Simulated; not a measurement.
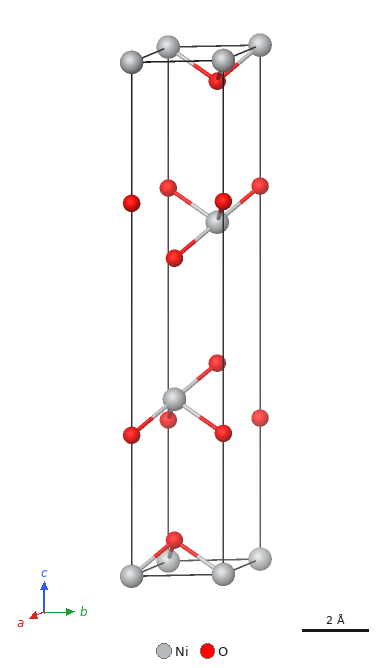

This ball-and-stick model is shown slightly off an axis. The lines enclose the conventional unit cell; boundary atoms appear with their images. Cell: a = 2.82 Å, b = 2.82 Å, c = 15.96 Å, α = 90.00°, β = 90.00°, γ = 120.00°.

Provenance: a structure as deposited in the Crystallography Open Database. Earlier steps of the study, as a rule a relaxation of our own, may have changed the cell and positions, so they can lie some per cent off the listed ones. It was run through an electronic-structure code as a DFT input.

### Explain the picture.

Its composition is NiO₂. Its lattice is rhombohedral (trigonal R), its space group R-3m (No. 166). The arrangement is known as cadmium chloride (CdCl₂) type. Cell content 3 Ni, 6 O; Z = 3. Each Ni atom is coordinated by six O in a distorted octahedral arrangement at about 1.9 Å. O is coordinated by three Ni in a trigonal pyramidal arrangement at about 1.9 Å. The contacts within bonding distance build NiO2 layers parallel to (001).

The numbers come from DFT PBE, scalar-relativistic, plane waves, PAW, using plane waves to 420 eV, k-points about 0.22 Å⁻¹ apart, Gaussian smearing of 0.02 eV, no spin polarisation (a spin-restricted run, not always the ground state).

### Predict the gap.

A semiconductor at this level, with a gap of 1.15 eV, indirect.

### How are the electrons shared out in a Bader analysis?

Ni +1.43 e; O -0.72 e.

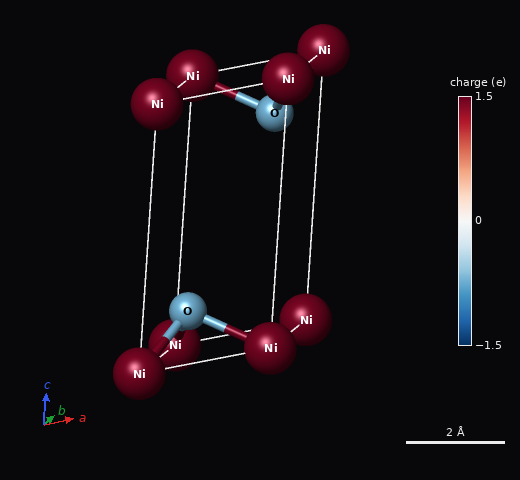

The atoms coloured by those charges. The run's cell of 3 atoms is drawn in a reduced setting, so axes and origin can differ from the first picture.

### Is this an equilibrium geometry for the method given?

Yes. All forces vanish to within 0.01 eV/Å. The pressure is 0.0 GPa, close to zero.

Cost: the PBE single point behind this (3 atoms in its input) needed 45 s of wall time on one thread of Arm Neoverse V2, with a peak memory of 0.5 GiB. Command: `dft run input.yaml --threads 1 --pin off --max-ram 2560MiB --backend cpu --events-out ev --progress --plain --runs-dir out`. The host was shared, and the program was a development build.
